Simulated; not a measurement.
Take the following structure.

```cif
data_structure
_symmetry_space_group_name_H-M 'P 1'
_symmetry_Int_Tables_number 1
_cell_length_a 6.0323
_cell_length_b 6.0323
_cell_length_c 6.0520
_cell_angle_alpha 90.000
_cell_angle_beta 90.000
_cell_angle_gamma 90.000
_cell_volume 220.22
loop_
_atom_site_label
_atom_site_type_symbol
_atom_site_fract_x
_atom_site_fract_y
_atom_site_fract_z
_atom_site_occupancy
Zn1 Zn 0.75000 0.25000 0.75000 1
Zn2 Zn 0.50000 0.00000 0.50000 1
Zn3 Zn 0.75000 0.75000 0.75000 1
Zn4 Zn 0.75000 0.25000 0.25000 1
Zn5 Zn 0.75000 0.75000 0.25000 1
Zn6 Zn 0.50000 0.50000 0.00000 1
Zn7 Zn 0.25000 0.25000 0.75000 1
Cu1 Cu 0.50000 0.50000 0.50000 1
Zn8 Zn 0.25000 0.75000 0.75000 1
Zn9 Zn 0.00000 0.50000 0.50000 1
Cu2 Cu 0.50000 0.00000 0.00000 1
Zn10 Zn 0.25000 0.25000 0.25000 1
Zn11 Zn 0.00000 0.00000 0.00000 1
Zn12 Zn 0.25000 0.75000 0.25000 1
Cu3 Cu 0.00000 0.00000 0.50000 1
Cu4 Cu 0.00000 0.50000 0.00000 1
```

Q: Interpret the file: composition, symmetry and coordination.

A: The stoichiometry is Zn3Cu. Strictly the space group is I4/mmm (No. 139, within 0.01 Å). It is a distorted form of a face-centred cubic structure, space group Fm-3m (No. 225) within 0.25 Å: D0₃ (BiF₃ or Fe₃Al type). The cell comprises 4 formula units: 12 Zn, 4 Cu. Each Cu atom is coordinated by eight Zn in a cubic arrangement at 2.61 Å. The bonds build a three-dimensional framework.

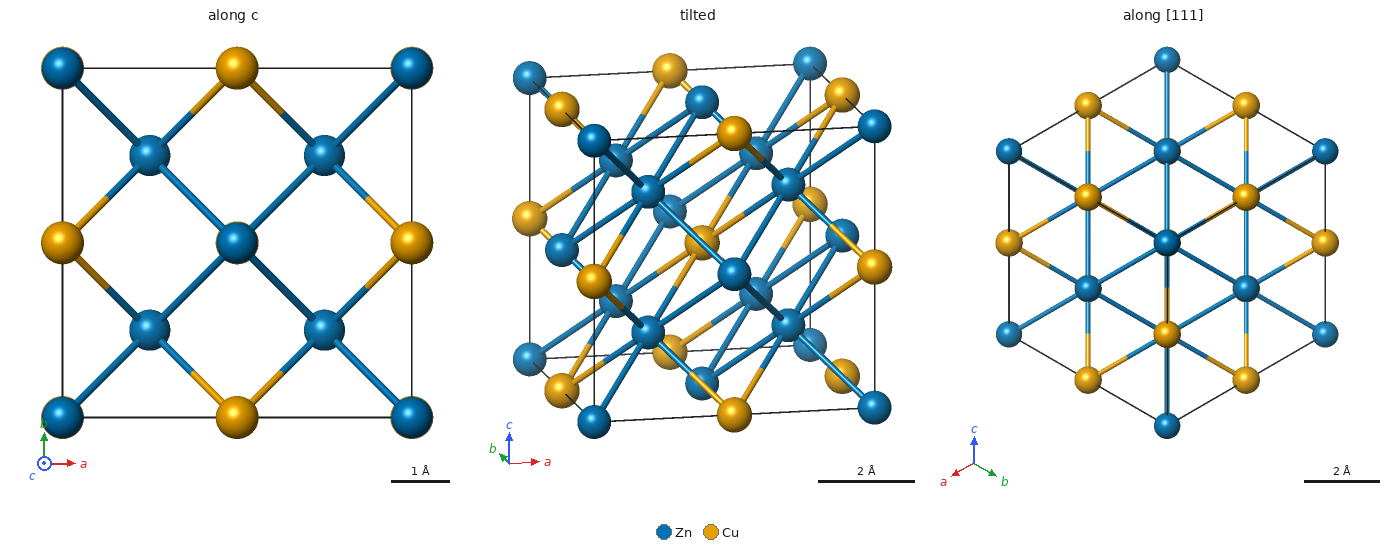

An orthographic ball-and-stick view of the structure, along the c axis, slightly off an axis and along [111]. The lines enclose the drawn cell (a repeat of the simulation cell); boundary atoms appear with their images.

The initial geometry was a structure listed in the Materials Project, with elements exchanged, so it need not be a known form of the compound. The structure drawn was relaxed with DFT PBE, scalar-relativistic, plane waves, PAW.

Time and hardware: the PBE cell relaxation behind this (4 atoms in its input) took 4.1 min on one thread of Intel Xeon 6975P-C (Granite Rapids), with a peak memory of 0.68 GiB. Command: `dft run input.yaml --threads 1 --pin off --max-ram 2560MiB --backend cpu --events-out ev --progress --plain --runs-dir out`. The host was shared, so the time is rough. The program was a development build.
